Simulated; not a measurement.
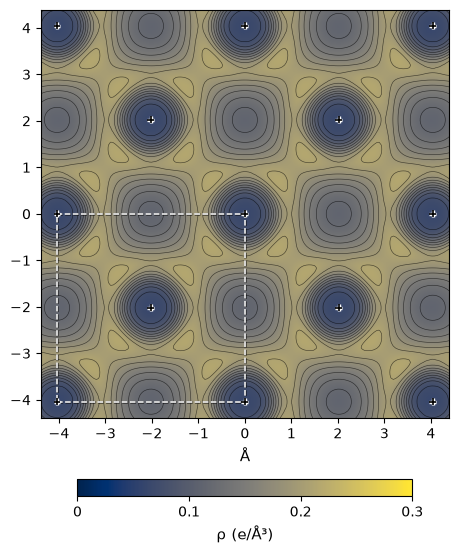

The valence charge density (pseudo) on a plane through atoms (crosses mark nuclei in the plane).

The calculation used DFT PBE, scalar-relativistic, plane waves, PAW.

Candidates:
A. AlAs, a = 5.73 Å, b = 5.73 Å, c = 5.73 Å, α = 90.00°, β = 90.00°, γ = 90.00°. Space group F-43m.
B. Al, a = 4.04 Å, b = 4.04 Å, c = 4.04 Å, α = 90.00°, β = 90.00°, γ = 90.00°. Space group Fm-3m; computed without spin polarisation.
C. C, a = 2.47 Å, b = 2.47 Å, c = 12.79 Å, α = 90.08°, β = 89.92°, γ = 120.00°. Space group R-3m; a cell that goes back to a database of computed crystals (as listed there, or changed since), not necessarily the ambient phase.

> Which system is this?

Candidate B: Al on the (001) plane of the conventional cell, which holds Al. Al–Al (2.86 Å): ρ is about 0.2 e/Å³ halfway.

Run times: 3 timed runs behind this (PBE cell relaxation) took 2.4 to 41 s of wall time each, on 1 to 2 threads of AMD EPYC 9R45 (Zen 5) or Arm Neoverse V1. The hosts were shared with other jobs. The program was a development build.
